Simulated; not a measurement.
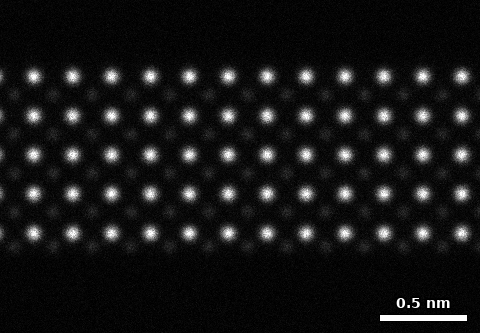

Cross-section of a (100) slab of ZnO (F-43m), seen along a direction in its plane, the normal pointing up. Simulated incoherent Z contrast: every atom adds Z^1.6 spread by a probe of 0.62 Å full width; channelling and multiple scattering are left out. The probe carries 15 % of its weight in a tail 2.5 times as wide. Shot noise was added. Model: the end point of a relaxation in a fixed cell with DFT PBEsol, scalar-relativistic, plane waves, PAW.

### How many atomic planes does the slab have, and what do they hold from top to bottom?

10 planes (atoms within 0.35 Å in height count as one plane):

```json
{"plane": "1", "content": "Zn", "depth below the top plane (Å)": "0.0"}
{"plane": "2", "content": "O", "depth below the top plane (Å)": "1.1"}
{"plane": "3", "content": "Zn", "depth below the top plane (Å)": "2.3"}
{"plane": "4", "content": "O", "depth below the top plane (Å)": "3.4"}
{"plane": "5", "content": "Zn", "depth below the top plane (Å)": "4.6"}
{"plane": "6", "content": "O", "depth below the top plane (Å)": "5.7"}
{"plane": "7", "content": "Zn", "depth below the top plane (Å)": "6.9"}
{"plane": "8", "content": "O", "depth below the top plane (Å)": "7.9"}
{"plane": "9", "content": "Zn", "depth below the top plane (Å)": "9.2"}
{"plane": "10", "content": "O", "depth below the top plane (Å)": "9.9"}
```

### How thick is it, and how does it end on either side?

The outermost planes are 9.9 Å apart. The upper face ends in Zn and the lower in O, so the sequence of planes is different from the two sides.

The PBEsol relaxation behind this (10 atoms in its input) took 7.2 min (wall time) on one thread (processor not recorded). The program was a development build.
